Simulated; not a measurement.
Given this structure:

```cif
data_structure
_symmetry_space_group_name_H-M 'P 1'
_symmetry_Int_Tables_number 1
_cell_length_a 4.3825
_cell_length_b 4.3825
_cell_length_c 4.3825
_cell_angle_alpha 90.000
_cell_angle_beta 90.000
_cell_angle_gamma 90.000
_cell_volume 84.17
loop_
_atom_site_label
_atom_site_type_symbol
_atom_site_fract_x
_atom_site_fract_y
_atom_site_fract_z
_atom_site_occupancy
Nb1 Nb 0.50000 0.00000 0.00000 1
N1 N 0.00000 0.00000 0.00000 1
Nb2 Nb 0.50000 0.50000 0.50000 1
N2 N 0.00000 0.50000 0.50000 1
Nb3 Nb 0.00000 0.00000 0.50000 1
N3 N 0.50000 0.00000 0.50000 1
Nb4 Nb 0.00000 0.50000 0.00000 1
N4 N 0.50000 0.50000 0.00000 1
```

Question: Characterise the structure given above.

Answer: The material is NbN. The lattice is face-centred cubic and the space group Fm-3m (No. 225). The structure is of the kind named rock salt (NaCl type). In the cell are 4 Nb, 4 N, which makes 4 formula units. About every Nb there are six N in an octahedral arrangement at 2.19 Å. Around each N lie six Nb in an octahedral arrangement at 2.19 Å. Not all metal-metal contacts are counted. The bonds build a three-dimensional framework.

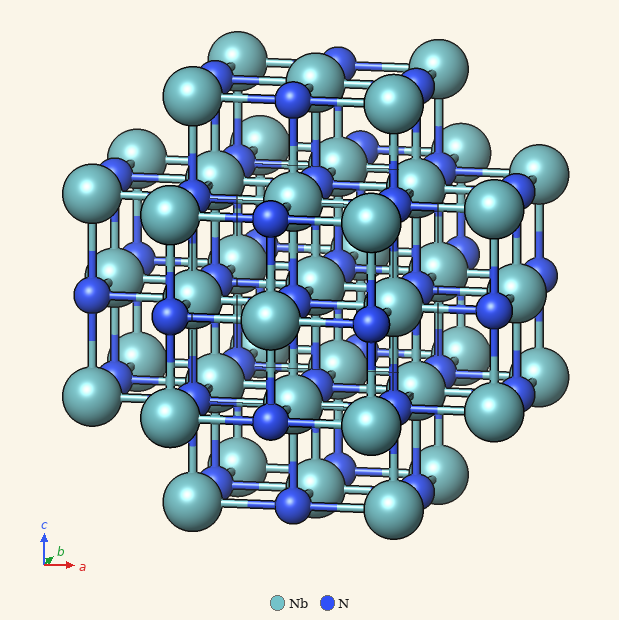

Crystal structure, ball-and-stick style, seen slightly off an axis. The conventional unit cell is outlined; an atom on or near a face, edge or corner is repeated at each equivalent position. The first bonded neighbours in the surrounding cells are also shown. Colours: niobium teal, nitrogen blue.

The structure was taken from a structure as deposited in the Crystallography Open Database. The cell was then strained or its atoms displaced on purpose. An electronic-structure calculation with the program was run on it.

The PBE phonon run behind this took 61 s of wall time on one thread of AMD EPYC (Zen 3), with a peak memory of 0.62 GiB. The command was `dft run input.yaml --threads 1 --pin off --max-ram 3072MiB --backend cpu --events-out ev --progress --plain --runs-dir out`. The host was shared with other jobs. The program was a development build.
